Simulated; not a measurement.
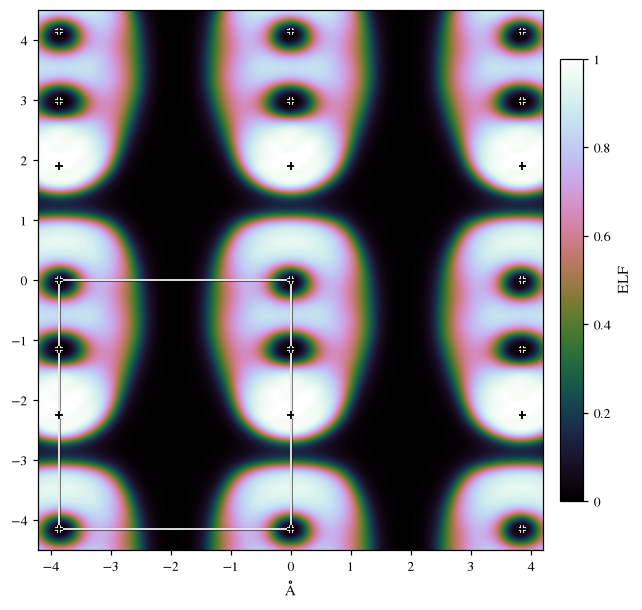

The electron localisation function on a plane through atoms (crosses mark nuclei in the plane).

Computed with Kohn-Sham DFT of a periodic cell, PBE, built-in PAW.

Candidates:
A. HCN, a = 3.86 Å, b = 3.86 Å, c = 4.15 Å, α = 90.00°, β = 90.00°, γ = 90.00°. Space group I4mm; a cell that goes back to a database of computed crystals (as listed there, or changed since), not necessarily the ambient phase; computed pressure about 5 GPa in this cell.
B. C, a = 2.52 Å, b = 2.52 Å, c = 3.50 Å, α = 90.00°, β = 90.00°, γ = 90.00°. Space group I4₁/amd; computed pressure about 11 GPa in this cell.
C. TiO₂, a = 5.95 Å, b = 6.57 Å, c = 6.57 Å, α = 90.00°, β = 90.00°, γ = 90.00°. Space group Imma; a cell that goes back to a database of computed crystals (as listed there, or changed since), not necessarily the ambient phase; computed pressure about −3 GPa in this cell; the program warned that the cutoff is below the recommended one.

> Which system is this?

Candidate A: HCN on the (100) plane of the conventional cell, which holds N, C and H. C–H (1.09 Å): the ELF peaks at about 1 between the atoms; a covalent bond by its length. C–N (1.16 Å): the ELF peaks at about 0.85 between the atoms (inside overlapping PAW spheres, so only a guide) (a short, multiple covalent bond).

Wall-clock times: PBE band structure (2 atoms), 0.83 s on 2 threads of Arm Neoverse V2; PBE single point (12 atoms), 4.5 s on 4 threads of Arm Neoverse V2; PBE cell relaxation (3 atoms), 23 s on 2 threads of Arm Neoverse V1. The times give a sense of scale, and aren't a controlled comparison. The hosts were shared with other jobs. The program was a development build.
